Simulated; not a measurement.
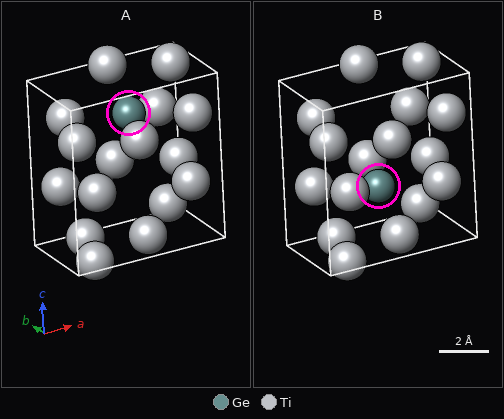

The two relaxed end points of a path for a defect cell of composition Ti16Ge (17 atoms in the cell). A spheres-only model of the simulation cell (origin moved), seen slightly off an axis. The moving atom is ringed, with any periodic copies.

Theory: DFT PBEsol, scalar-relativistic, plane waves, PAW.

Input
```yaml
crystal:
  lattice:
    - [4.3506528001, 2.5118505653, -4.5909904467]
    - [0.0, -5.0237011306, -4.5909904467]
    - [-4.3506528001, 2.5118505653, -4.5909904467]
  atoms:
    - { symbol: Ge, position: [0.0277534439, 0.3610867773, 0.3766482218] }
    - { symbol: Ti, position: [0.0234511341, 0.0282340852, 0.6999783762] }
    - { symbol: Ti, position: [0.3440106053, 0.3432240825, 0.0405033507] }
    - { symbol: Ti, position: [0.6949007519, 0.3567844674, 0.6999783762] }
    - { symbol: Ti, position: [0.3651248672, 0.0281801278, 0.362544347] }
    - { symbol: Ti, position: [0.0098907491, 0.6773439387, 0.0405033507] }
    - { symbol: Ti, position: [0.3568167099, 0.6901500433, 0.6952658556] }
    - { symbol: Ti, position: [0.6939660975, 0.0272994308, 0.0319895972] }
    - { symbol: Ti, position: [0.6948467945, 0.6984582005, 0.362544347] }
    - { symbol: Ti, position: [0.9868452053, 0.9915276171, 0.2897550682] }
    - { symbol: Ti, position: [0.3140008298, 0.3153959862, 0.6270471244] }
    - { symbol: Ti, position: [0.6581942837, 0.3201785386, 0.2897550682] }
    - { symbol: Ti, position: [0.3101251516, 0.9582293145, 0.9716349932] }
    - { symbol: Ti, position: [0.9820626529, 0.6473341632, 0.6270471244] }
    - { symbol: Ti, position: [0.300124737, 0.6334580704, 0.299394587] }
    - { symbol: Ti, position: [0.6407677829, 0.9741011162, 0.6415529968] }
    - { symbol: Ti, position: [0.6248959812, 0.6434584849, 0.9716349932] }
basis:
  ecutwfc: 420
  xc_grid: 2
kpoints:
  mp_grid: { grid: [4, 4, 4], shift: [0.5, 0.5, 0.5] }
hamiltonian:
  xc: pbesol
scf:
  occupations: { method: gaussian, width: 0.1 }
output:
  forces: true
neb:
  images: 5
  f_tol: 0.05
  max_iterations: 70
  order_check: false
  final_atoms:
    - { symbol: Ge, position: [-0.0277534498, 0.3055798835, -0.0433148904] }
    - { symbol: Ti, position: [0.0179373429, 0.0193324992, 0.7062862101] }
    - { symbol: Ti, position: [0.341805725, 0.3464881235, 0.0435782549] }
    - { symbol: Ti, position: [0.6859991658, 0.3512706762, 0.7062862101] }
    - { symbol: Ti, position: [0.3751040161, 0.0232081891, 0.3616983358] }
    - { symbol: Ti, position: [0.0131547902, 0.6751390583, 0.0435782549] }
    - { symbol: Ti, position: [0.3592322166, 0.6925655499, 0.6917803342] }
    - { symbol: Ti, position: [0.6998752579, 0.0332085912, 0.0339387589] }
    - { symbol: Ti, position: [0.6898748558, 0.7084373494, 0.3616983358] }
    - { symbol: Ti, position: [0.9901092533, 0.989322733, 0.2928299899] }
    - { symbol: Ti, position: [0.3050992398, 0.3098822025, 0.6333549555] }
    - { symbol: Ti, position: [0.6559893997, 0.3234425866, 0.2928299899] }
    - { symbol: Ti, position: [0.3051532058, 0.9682084686, 0.970788989] }
    - { symbol: Ti, position: [0.9765488691, 0.6384325732, 0.6333549555] }
    - { symbol: Ti, position: [0.3060339098, 0.6393672432, 0.3013437459] }
    - { symbol: Ti, position: [0.643183289, 0.9765166223, 0.6380674698] }
    - { symbol: Ti, position: [0.6348751352, 0.6384865392, 0.970788989] }
```

Launched with:
```bash
dft run input.yaml --threads 4 --pin off --max-ram 10240MiB --backend cpu --events-out ev --progress --plain --runs-dir out
```

**What barrier does the band find between them, and by what path?**

The two ends have the same energy, and the highest point, image 3, lies 1.58 eV above the start. The Ge atom travels furthest, 3.05 Å from end to end, roughly along −c, on a straight line. At the highest image its nearest neighbour (Ti) is 2.59 Å away, against 2.76 Å at the start, and the surrounding atoms stand up to 0.29 Å off the mean of their end positions. The band is converged.

Energies of the converged images:

| image | path (Å) | E (eV) |
| --- | --- | --- |
| 0 | 0.00 | 0.000 |
| 1 | 0.56 | 0.452 |
| 2 | 1.12 | 1.243 |
| 3 | 1.68 | 1.576 |
| 4 | 2.24 | 1.243 |
| 5 | 2.80 | 0.452 |
| 6 | 3.35 | 0.000 |

The geometry at the top of the path:

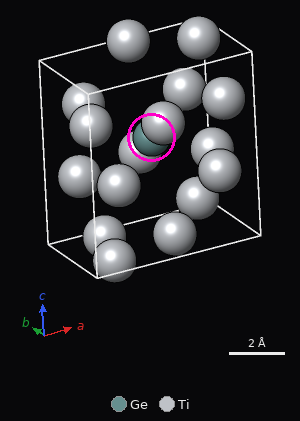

Limits of the set-up: the periodic images lie only 6.8 Å apart, so the values are limited by the cell's size.

Time and hardware: the PBEsol path search behind this (17 atoms in its input) took 29 min of wall time on 4 threads of Arm Neoverse V1, with a peak memory of 4.8 GiB. The host was shared with other jobs. The program was a development build.
